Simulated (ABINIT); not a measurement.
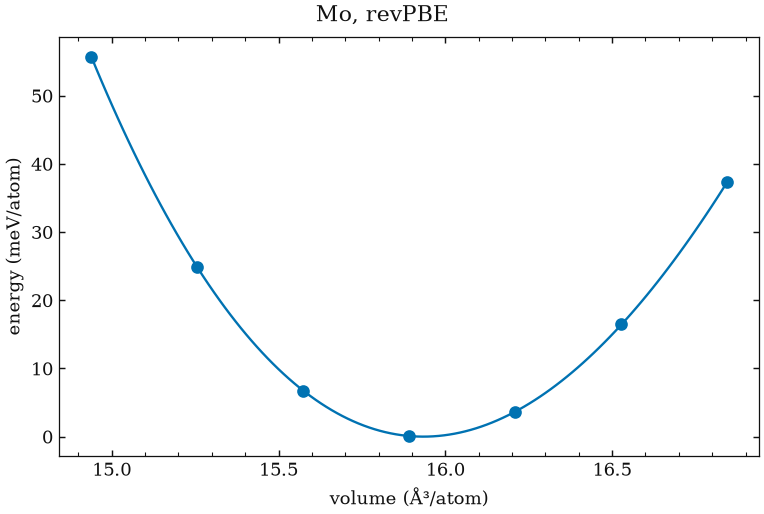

**Figure.** Energy against volume for Mo, space group Im-3m (No. 229).

A third-order Birch–Murnaghan fit gives V0 = 15.93 Å³/atom, B0 = 255 GPa and B′ = 4.6. The energy is 55.74 meV/atom at volume 14.94 Å³/atom and 37.35 meV/atom at 16.85 Å³/atom; the lowest computed point is at volume 15.89 Å³/atom (0.05 meV/atom).

Computed with ABINIT 10.8.3: plane-wave DFT, no spin polarisation; energies at scaled volumes of the given cell, shape and fractions fixed, counted from the fit's minimum, third-order Birch-Murnaghan fit. Level: revPBE.

```
         setting                      value
          k mesh                   12×12×12
     occupations                Fermi–Dirac
  smearing width                    0.05 eV
      potentials           JTH PAW PBE v2.0
     wave cutoff                   408.2 eV
program settings  ecut fine grid 816.342 eV
```

Cell as given: a = 2.743 Å, b = 2.743 Å, c = 2.743 Å, α = 109.47°, β = 109.47°, γ = 109.47°; 1 atom.

Note: pressures at fixed basis lie under the slope of the energies.

The revPBE equation of state behind this took 36 s on one thread of Arm Neoverse V1. Launch command: `abinit run.abi > log 2>&1`. The host was shared, so the time is rough.
